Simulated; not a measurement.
# Run report: Ir, geometry relaxation

- system: Ir (Fm-3m, 1 atom in the cell)
- method: DFT, PBEsol, plane waves, PAW

The structure derives from an entry of the Crystallography Open Database.

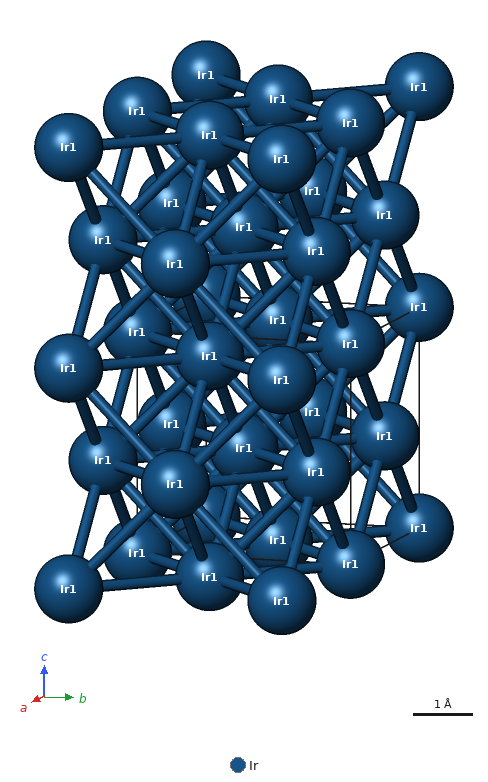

**Figure 1.** The structure as given in the input (ball-and-stick view of the cell 4 times as large as that of the calculation, set on its symmetry axes, repeated 2 × 1 × 2, seen slightly off an axis; atoms are numbered from 1 in the order of the input). Near neighbours in the crystal (not all of them lie inside the picture): Ir has 12 Ir at 2.69 Å.

**The input**
```yaml
crystal:
  lattice:
    - [0.0, 1.899058751, 1.899058751]
    - [1.899058751, 0.0, 1.899058751]
    - [1.899058751, 1.899058751, 0.0]
  atoms:
    - { symbol: Ir, position: [0.0, 0.0, 0.0] }
basis:
  ecutwfc: 420
kpoints:
  mp_grid: { grid: [20, 20, 20] }
hamiltonian:
  xc: pbesol
scf:
  max_iter: 60
output:
  forces: true
  eigenvalues: true
  stress: true
relax:
  adjacent_minimum: "off"
  f_tol: 0.001
  max_steps: 60
  cell: { stress_tol: 0.02, p_target: 22.0 }
```

Command:
```bash
dft run input.yaml --threads 1 --pin off --max-ram 3072MiB --backend cpu --events-out ev --progress --plain --runs-dir out
```

**What the program printed**
```
Error: YAML parse error: `scf.occupations.method` is required: fixed only where the cell keeps a band gap throughout the run, explicit beside scf.occupations.values (under evaluate: without them), else a smearing such as fermi_dirac (scf.occupations.width is optional; its entry in the input reference gives the default)
```

**What the run reported**

| quantity | value |
| --- | --- |
| outcome | refused by the program |
| space group (tolerance 0.01 Å) | Fm-3m (225) |
| hardware | 1 thread of Intel Xeon (Granite Rapids), 32 GiB of memory available, shared host |

**Diagnosis**

The input was spoiled on purpose: no occupation method (`scf.occupations`). The program refused the input: “YAML parse error: `scf.occupations.method` is required: fixed only where the cell keeps a band gap throughout the run, explicit beside scf.occupations.values (under evaluate: without them), else a smearing such as fermi_dirac (scf.occupations.width is optional; its entry in the input reference gives the default)” Results are sensitive to the k-point mesh.

Cost: the run behind this lasted 0.02 s of wall time on one thread of Intel Xeon 6975P-C (Granite Rapids). The machine was shared with other jobs. The program was a development build.
